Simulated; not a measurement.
```
Mn S
1.0
     3.95358    0.00000    0.00000
    -1.97679    3.42390    0.00000
     0.00000    0.00000    6.34253
Mn S
2 2
Cartesian
  1.9768 1.1413 3.1639
  0.0000 2.2826 6.3352
  0.0000 2.2826 3.9714
  1.9768 1.1413 0.8001
```

Space group P6₃mc; a cell that goes back to a database of computed crystals (as listed there, or changed since), not necessarily the ambient phase; computed pressure about 6 GPa in this cell; the SCF solution may not be the lowest one; the program warned that another magnetic order may lie lower; spin-polarised.

The calculation used Kohn-Sham DFT of a periodic cell, RPBE, built-in PAW.

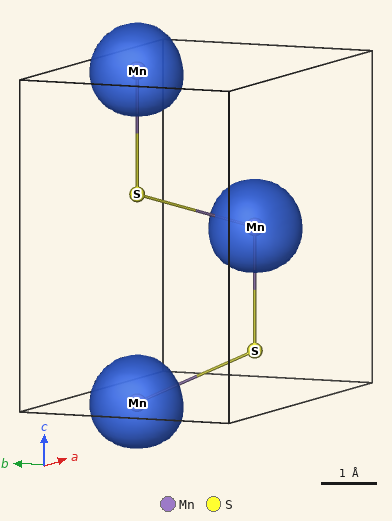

MnS. Isosurface of the spin density at +0.3 e/Å³ (blue), seen at an oblique angle. Sticks mark near contacts.

The density is the valence pseudo-density of a PAW calculation; it isn't the true density close to the nuclei.

> Describe the spin distribution.

The largest spin moments sit on Mn: +4.1 μB (×2) in one cell of 4 atoms, with smaller moments on other sites: S (up to +0.12 μB): parallel main moments (a ferromagnetic arrangement) in this solution. The cell of the calculation (4 atoms) carries 9.9 μB of net spin moment.

Run time: the RPBE band structure behind this (4 atoms in its input) took 21 s (wall time) on 2 threads of Intel Xeon Platinum 8488C (Sapphire Rapids), with a peak memory of 0.61 GiB. The command was `dft run input.yaml --threads 2 --pin off --max-ram 5632MiB --backend cpu --events-out ev --progress --plain --runs-dir out`. The host was shared, and the program was a development build.
